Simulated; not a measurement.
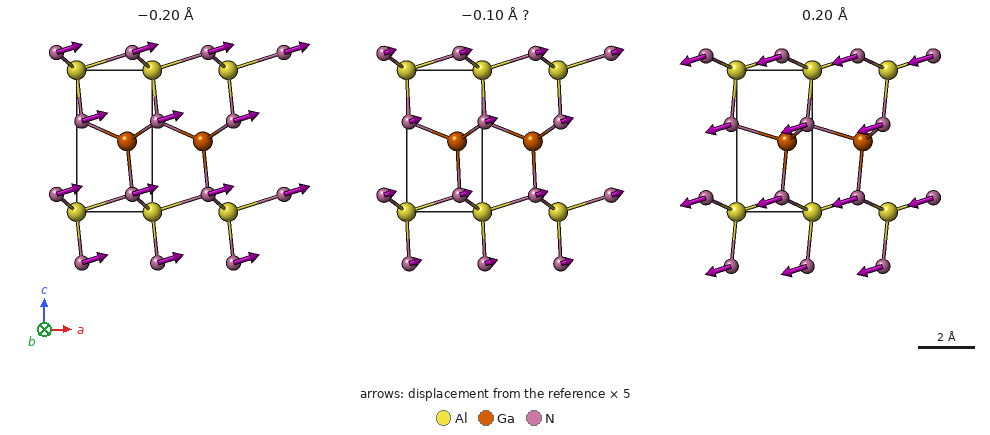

Energy scan for a crystal of AlGaN2 (P3m1), in which the whole N sublattice is shifted rigidly, towards the nearest copy of atom 1 (Al) at 1.904 Å, all else fixed. The picture is a ball-and-stick view of the cell of the calculation, repeated 2 × 2 × 1 with one cell outlined, seen along the b axis. Purple arrows: displacements from the reference.

Theory: DFT r2SCAN, scalar-relativistic, plane waves, PAW. Set-up: plane-wave cutoff 500 eV; k-point mesh 12 × 12 × 6; occupations gaussian; smearing width 0.05 eV; no spin polarisation. Energies (free energies at the smearing named) are counted from the cell as listed in its source, which wasn't relaxed.

```
displacement (Å)  energy change (meV/cell)
          −0.200                       501
          −0.150                       290
          −0.100                         ?
          −0.050                        34
           0.000                         0
           0.050                        36
           0.100                       148
           0.150                       346
           0.175                       480
           0.200                       640
```

Q: One row is withheld. What is its energy?

A: A straight line between the two neighbours gives 162 meV/cell. A cubic through the four nearest rows (−0.200, −0.150, −0.050, 0.000) gives, with Lagrange weights, (−0.1667)(501) + (0.6667)(290) + (0.6667)(34) + (−0.1667)(0) = 132 meV/cell. The calculation gives 132 meV/cell, so the cubic is right to the digits shown and the straight line 30 meV/cell too high, as the curve bends upwards here.

The whole profile:

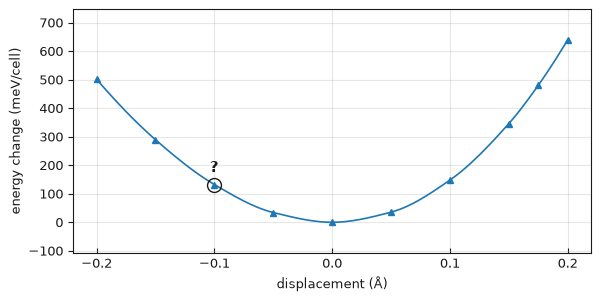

Time and hardware: 10 of the runs behind this (r2SCAN single point; inputs of 4 atoms) needed 22 to 35 s of wall time each (median 28 s), on one thread of Arm Neoverse V2 or Intel Xeon at 2.7 GHz. Launch command: `dft run input.yaml --threads 1 --pin off --max-ram 2560MiB --backend cpu --events-out ev --progress --plain --runs-dir out`. The hosts were shared, and the program was a development build.
